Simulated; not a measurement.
Cell and atoms:

```
Ag
1.0
     2.88938    0.00000    0.00000
     0.00000    2.88938    0.00000
     0.00000    0.00000    4.24965
Ag
2
Direct
  0.00000 0.00000 0.00000
  0.50000 0.50000 0.50000
```

**Summarise the structure in words.**

The element is silver. Symmetry: I4/mmm (No. 139), body-centred tetragonal lattice. The cell holds two atoms. The coordination shell of Ag holds twelve Ag in a cuboctahedral arrangement at 2.89 to 2.95 Å. The bonds build a three-dimensional framework.

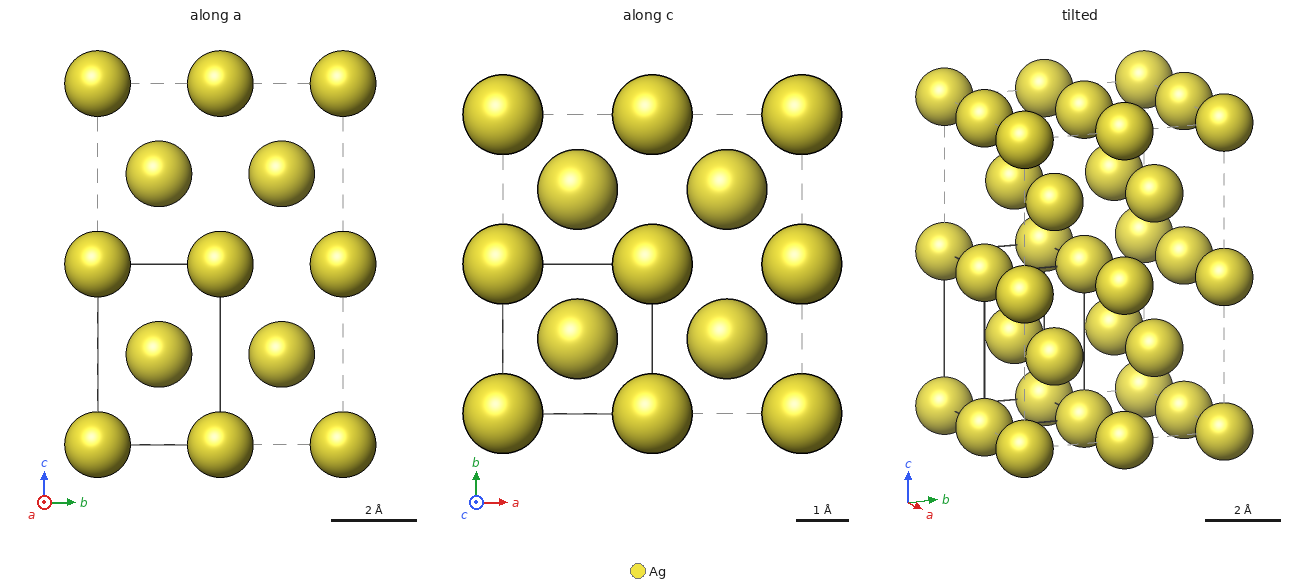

View along the a axis, along the c axis and slightly off an axis, drawn as a spheres-only model. A block of 2×2×2 cells is shown, with one conventional unit cell in solid outline.

Starting structure: a structure as deposited in the Crystallography Open Database. The cell was then strained or its atoms displaced on purpose. The program was used for an electronic-structure calculation on it.

Time and hardware: the PBE single point behind this took 11 s on one thread of Intel Xeon Platinum 8259CL (Skylake/Cascade Lake), with a peak memory of 0.46 GiB. The host was shared, so the time is rough. The program was a development build.
